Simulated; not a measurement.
Consider ScHO$_{2}$.

```
CELL_PARAMETERS angstrom
3.42444 0.00000 0.00000
0.60675 3.83556 0.00000
1.05102 0.34572 7.13412
ATOMIC_POSITIONS crystal
Sc 0.43456 0.80680 0.30637
Sc 0.58882 0.18784 0.68356
O 0.95756 0.84786 0.16332
O 0.05860 0.15934 0.84116
O 0.70577 0.70492 0.57230
O 0.28446 0.29204 0.43124
H 0.01992 0.03081 0.97563
H 0.02857 0.47248 0.48693
```

Space group P1; a structure from a database of computed crystals, not necessarily the ambient phase; computed pressure about −2 GPa in this cell.

Level of theory: Kohn-Sham DFT of a periodic cell, PBE, built-in PAW.

> What can the converged valence pseudo-density and electron localisation function tell about the bonding?

O–H (1.06 Å): ρ is about 3.1 e/Å³ halfway; the ELF climbs to about 0.95 towards the hydrogen, as it does in any bond to H (a covalent bond by its length).

> Metal or insulator at this level of theory?

It is gapped, with a Kohn–Sham gap of 4.4 eV on the k-point mesh, an upper bound to the gap of this method.

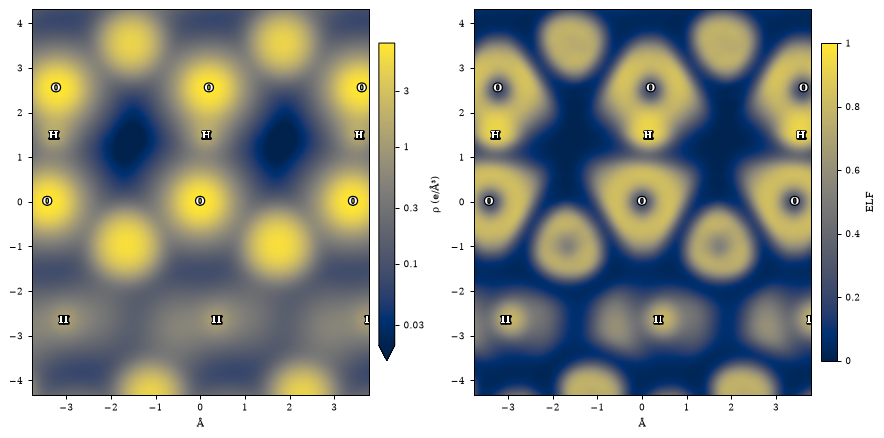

Computed valence pseudo-density and electron localisation function on the (011) plane of the conventional cell, in this order. Atoms just off the plane (Sc, 0.4 Å away and O, 0.9 Å away) can leave unmarked features too.

In a PAW calculation such maps are meaningful between the atoms, not at the nuclei.

The PBE single point behind this (8 atoms in its input) needed 8.4 s of wall time on 4 threads of Arm Neoverse V2, with a peak memory of 0.55 GiB. The command was `dft run input.yaml --threads 4 --pin off --max-ram 10240MiB --backend cpu --events-out ev --progress --plain --runs-dir out`. The host was shared, and the program was a development build.
